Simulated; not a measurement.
Al: several calculations on one system

**1. Relaxation**

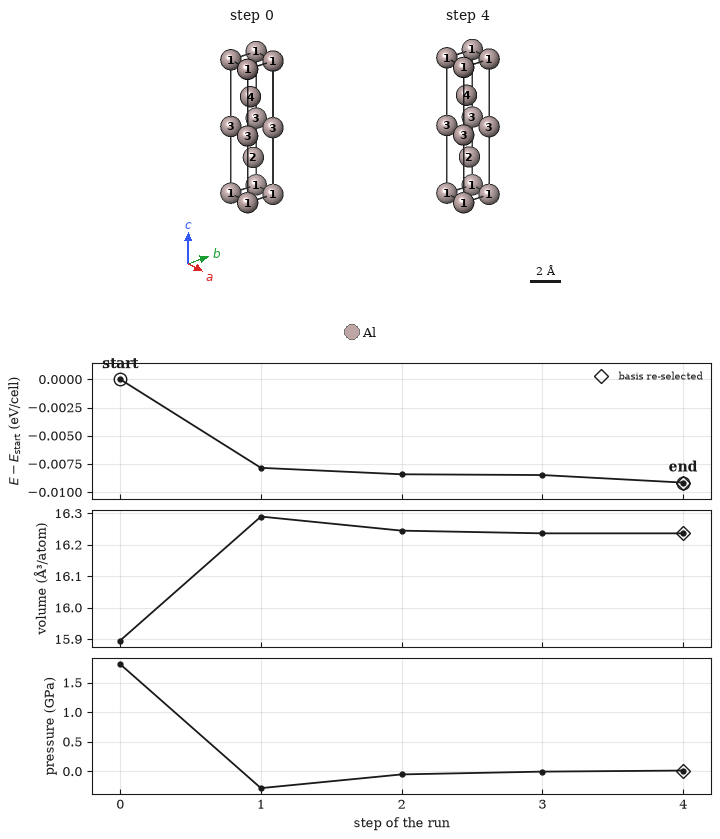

First and last geometry of a relaxation of solid Al (set up in P6_3/mmc), with the history of the run. The picture is a spheres-only view of the cell of the calculation, seen slightly off an axis.

These are results of DFT PBEsol, scalar-relativistic, plane waves, PAW, not measurements.

Input
```yaml
crystal:
  lattice:
    - [2.8270770242, 0.0, 0.0]
    - [-1.4135385121, 2.4483205214, 0.0]
    - [0.0, 0.0, 9.18599307]
  atoms:
    - { symbol: Al, position: [0.0, 0.0, 0.0] }
    - { symbol: Al, position: [0.33333333, 0.66666667, 0.25] }
    - { symbol: Al, position: [0.0, 0.0, 0.5] }
    - { symbol: Al, position: [0.66666667, 0.33333333, 0.75] }
basis:
  ecutwfc: 420
kpoints:
  mp_grid: { grid: [18, 18, 6] }
hamiltonian:
  xc: pbesol
scf:
  occupations: { method: gaussian, width: 0.1 }
output:
  forces: true
  stress: true
  eigenvalues: true
relax:
  adjacent_minimum: "off"
  f_tol: 0.005
  max_steps: 80
  cell: { stress_tol: 0.05 }
```

Launched with:
```bash
dft run input.yaml --threads 2 --pin off --max-ram 5120MiB --backend cpu --events-out ev --progress --plain --runs-dir out
```

### What do the curves and the structures tell?

It converged. The atoms keep their places relative to the cell (all moves are under 0.005 Å). The drawn cell changes as follows: a = b 2.827 → 2.836 Å (+0.3 %), c 9.186 → 9.322 Å (+1.5 %); the volume changes by +2.1 %. Among the contacts that change: Al1–Al2 2.817 → 2.848 Å, Al1–Al1 2.827 → 2.836 Å. The space group stays P6_3/mmc (No. 194). Over 3 accepted moves (4 points after the start) the energy falls by 9.2 meV per cell of the calculation. All forces vanish by symmetry, so only the cell relaxes. Pressure: 1.81 GPa at the start and 0.01 GPa at the end. The SCF was repeated once at an unchanged geometry on a basis and grid sized afresh for the cell, which shifted the energy by 0.7 meV per cell of the calculation at most. The run took 6.4 s on 2 threads of AMD EPYC 9R45 96-Core Processor (Zen 5), with other jobs on the host, peak memory 0.5 GiB.

**2. Scan**

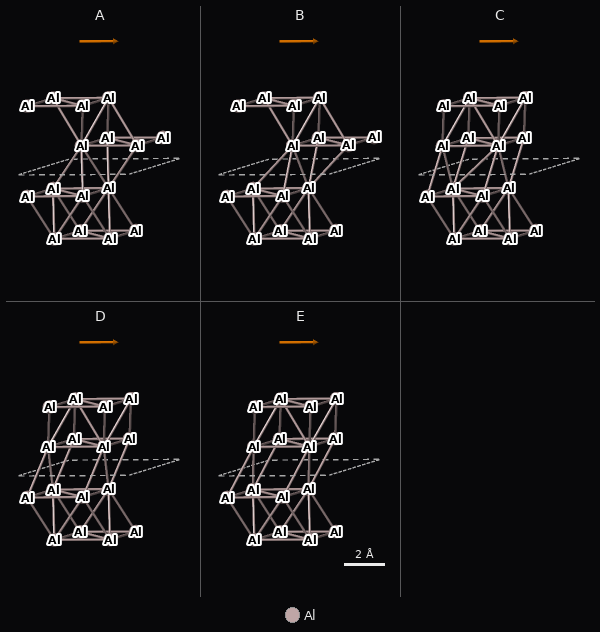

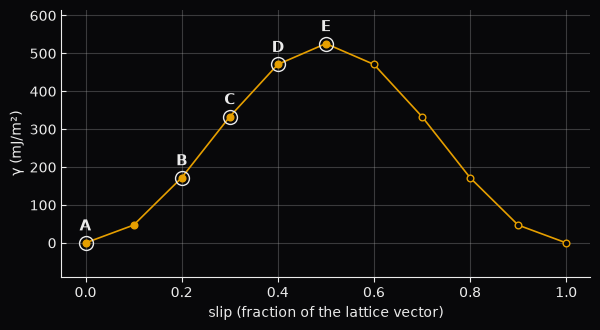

A scan of solid Al (P6_3/mmc): the crystal above a cut along the (0 0 1) plane of the conventional cell (between a plane of Al below and one of Al above, 2.33 Å apart) is slid rigidly by fractions of an in-plane lattice vector 2.84 Å long (a generalised stacking fault). One cut stands in each cell, which starts 18.6 Å high; nothing is relaxed, and the dashed outline marks the cut, the arrow on top the direction of slip. The lettered frames are marked on the plot. Hollow markers are points alike by symmetry, not computed again. The picture is a ball-and-stick view of the layers on both sides of the cut, seen from the side, nearly along the cut plane.

Theory: DFT PBEsol, scalar-relativistic, plane waves, PAW. Set-up: plane-wave cutoff 420 eV; k-point mesh 19 × 19 × 3; occupations gaussian; smearing width 0.15 eV; no spin polarisation. Energies (free energies at the smearing named) are counted from the relaxed crystal.

### Describe the profile.

The curve starts and ends at zero, since a full lattice vector restores the crystal. Its highest computed point is 526 mJ/m² at slip 0.50, which the unstable stacking-fault energy of this rigid path equals or slightly exceeds. No local minimum shows among the points, so there is no metastable fault on this line. The path is symmetric about half-way. Relaxation across the fault would lower the values.

**3. Scan**

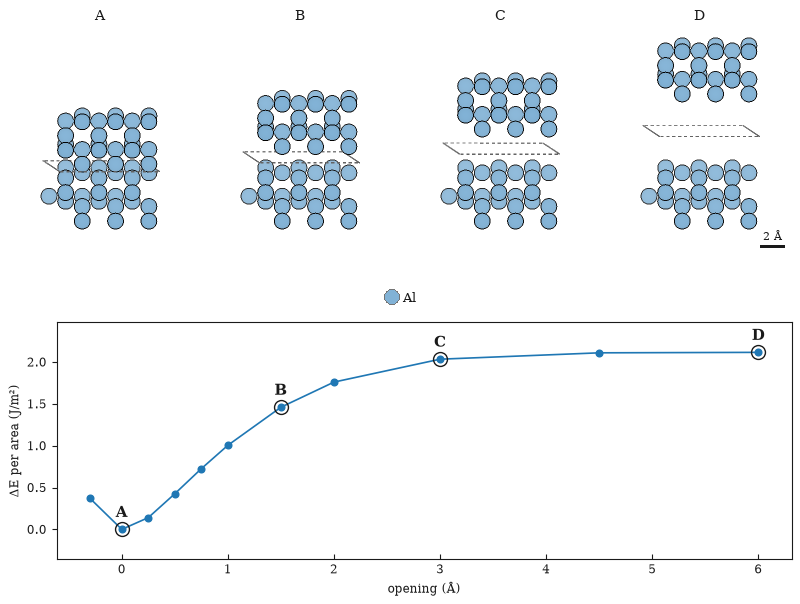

Energy scan for a crystal of Al (P6_3/mmc), in which the crystal is pulled apart rigidly along the normal of the (1 0 1) plane of the conventional cell, at a cut between a plane of Al below and one of Al above, 0.99 Å apart. One cut stands in each cell, which starts 9.5 Å high; nothing is relaxed, and the dashed outline marks the cut. The lettered frames are marked on the plot. Style: spheres-only. Shown: the layers on both sides of the cut, from the side, nearly along the cut plane.

Level of theory: DFT PBEsol, scalar-relativistic, plane waves, PAW. Settings: plane-wave cutoff 420 eV; k-point mesh 5 × 17 × 5; occupations gaussian; smearing width 0.15 eV; no spin polarisation. Energies (free energies at the smearing named) are counted from the relaxed crystal.

What does the scan show?

At the widest opening, 6.00 Å, the energy has risen by 2.116 J/m², where the curve has levelled off: this is the ideal work of separation, the sum of the two unrelaxed surface energies of a slab 9.5 Å thick. The steepest rise lies between 0.50 Å and 0.75 Å, with a mean traction of about 12 GPa. Pressing the cut together by 0.30 Å costs 0.371 J/m².
